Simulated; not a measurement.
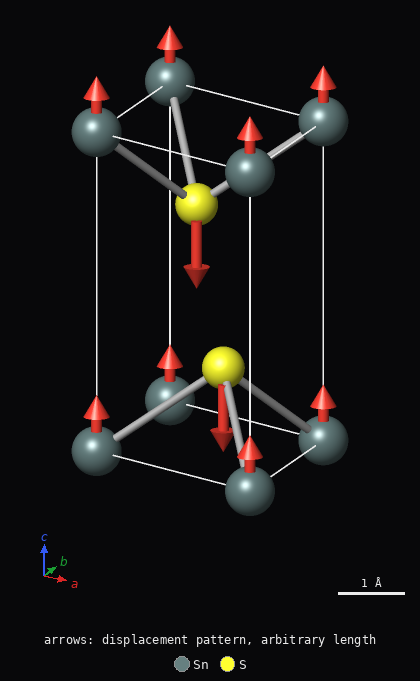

One vibrational mode of solid SnS$_{2}$ relaxed at 12 GPa at the zone centre. The red arrows are the displacements of the atoms (eigenvector over the root of the mass), of arbitrary overall length and sign. The picture is a ball-and-stick view of the cell of the calculation, seen slightly off an axis.

The calculation used an electronic-structure code, DFT LDA, scalar-relativistic, plane waves, PAW.

Input
```yaml
crystal:
  lattice:
    - [3.5380016642, 0.0, 0.0]
    - [-1.7690008321, 3.0639993198, 0.0]
    - [0.0, 0.0, 5.01191203]
  atoms:
    - { symbol: Sn, position: [0.0, 0.0, 0.0] }
    - { symbol: S, position: [0.6666666667, 0.3333333333, 0.2912420324] }
    - { symbol: S, position: [0.3333333333, 0.6666666667, 0.7087579676] }
basis:
  ecutwfc: 420
kpoints:
  mp_grid: { grid: [12, 12, 8] }
hamiltonian:
  xc: lda
scf:
  occupations: { method: fermi_dirac, width: 0.15 }
output:
  eigenvalues: true
phonons:
  method: dfpt
  eigenvectors: true
```

Launched with:
```bash
dft run input.yaml --threads 1 --pin off --max-ram 3072MiB --backend cpu --events-out ev --progress --plain --runs-dir out
```

The frequencies depend somewhat on the k-mesh and the smearing.

**Describe the mode and give its frequency.**

This is the A₂u mode at 10.4 THz, the highest optical level, infrared-active by symmetry. The S sublattice moves against the Sn sublattice, along c; the kinetic energy is shared as S 65 %, Sn 35 %. In this calculation the crystal has no gap, so free carriers would screen its infrared response.

Run time: the LDA phonon run behind this took 2.1 min (wall time) on one thread of Intel Xeon Platinum 8259CL (Skylake/Cascade Lake), with a peak memory of 1.2 GiB. The host was shared, so the time is rough. The program was a development build.
